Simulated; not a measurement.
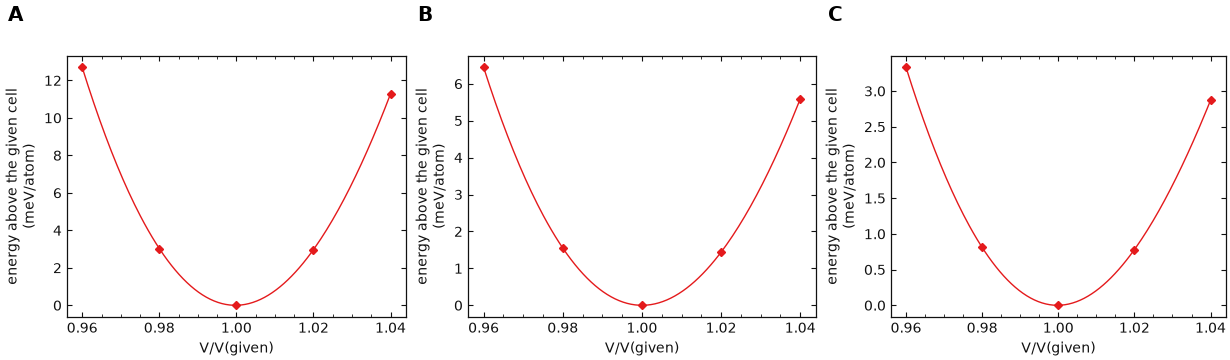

Each panel shows the energy above the given cell against V/V(given) for one of these solids: HfB, Fm-3m (No. 225), 14.2 Å³/atom; LiF, Fm-3m (No. 225), 8.2 Å³/atom; MgTe, P6_3mc (No. 186), 34.4 Å³/atom.

Method: plane-wave density functional theory, PAW datasets, Gaussian smearing 0.05 eV: equation of state, the given zero-pressure cell scaled in volume with shape and atoms relaxed (as far as symmetry leaves them free). Level: rPW86-PBE with rVV10, no spin polarisation. The state reached is without moments.

**Match the panels to the solids.**

A is HfB (energy above the given cell from 0.00 meV/atom to 12.69 meV/atom); B is MgTe (energy above the given cell from 0.00 meV/atom to 6.44 meV/atom); C is LiF (energy above the given cell from 0.00 meV/atom to 3.33 meV/atom).

For HfB, limits of the calculation: no spin-orbit coupling, which matters for these elements.

For MgTe, limits of the calculation: no spin-orbit coupling, which matters for these elements.

Cost: 15 of the runs behind this (inputs of 2 to 4 atoms) took 0.43 to 5.2 s of wall time each (median 0.57 s), on 4 threads of Arm Neoverse V1 or Arm Neoverse V2. The hosts were shared with other jobs. The program was a development build.
